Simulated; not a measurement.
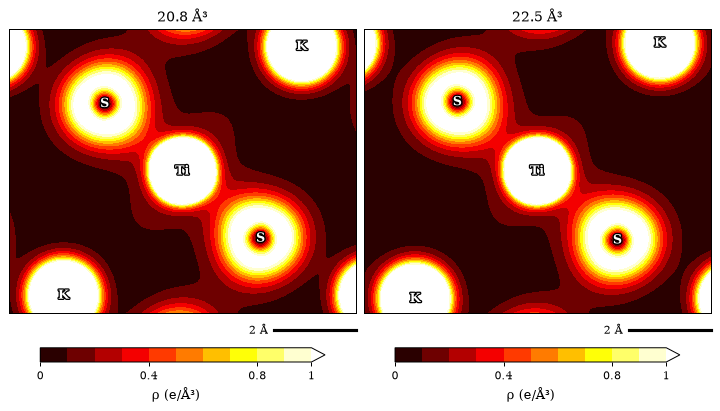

KTiS$_{2}$. The valence charge density (pseudo) of cells scaled evenly to different volumes (given per atom above each panel), on the (101̄) plane of each (indices in the axes of the cell below), at one length scale and on one colour scale.

A structure from a database of computed crystals, not necessarily the ambient phase.

Level of theory: Kohn-Sham DFT of a periodic cell, PBE, built-in PAW.

In a PAW calculation such maps are meaningful between the atoms, not at the nuclei.

The largest cell:

```cif
data_structure
_symmetry_space_group_name_H-M 'P 1'
_symmetry_Int_Tables_number 1
_cell_length_a 3.7344
_cell_length_b 7.7461
_cell_length_c 3.7344
_cell_angle_alpha 103.949
_cell_angle_beta 60.000
_cell_angle_gamma 103.949
_cell_volume 89.85
loop_
_atom_site_label
_atom_site_type_symbol
_atom_site_fract_x
_atom_site_fract_y
_atom_site_fract_z
_atom_site_occupancy
Ti1 Ti 0.00000 0.00000 0.00000 1
K1 K 0.50000 0.50000 0.50000 1
S1 S 0.27053 0.81158 0.27053 1
S2 S 0.72947 0.18842 0.72947 1
```

| volume (Å³/atom) | Ti–S contact in the plane (Å) | ρ at its midpoint (e/Å³) | pressure (GPa) | 
| --- | --- | --- | --- |
| 20.77 | 2.505 | 0.400 | 0.3 | 
| 22.04 | 2.555 | ? | ? | 
| 22.46 | 2.572 | 0.359 | −4.3 | 

**Estimate the missing row, and compare with the calculation.**

Over the known rows ln ρ falls by 1.61 per Å of Ti–S distance (the line through the two), which gives 0.369 e/Å³ at 2.555 Å; the calculation gives 0.369 e/Å³. For the pressure, a straight line in volume between the neighbouring rows gives −3.2 GPa; the calculation gives −3.3.

Run times: 3 timed runs behind this (PBE single point; inputs of 4 atoms) took 5.5 to 8.2 s of wall time each, on 2 threads of Intel Xeon at 2.7 GHz. Launch command: `dft run input.yaml --threads 2 --pin off --max-ram 5120MiB --backend cpu --events-out ev --progress --plain --runs-dir out`. The hosts were shared with other jobs. The program was a development build.
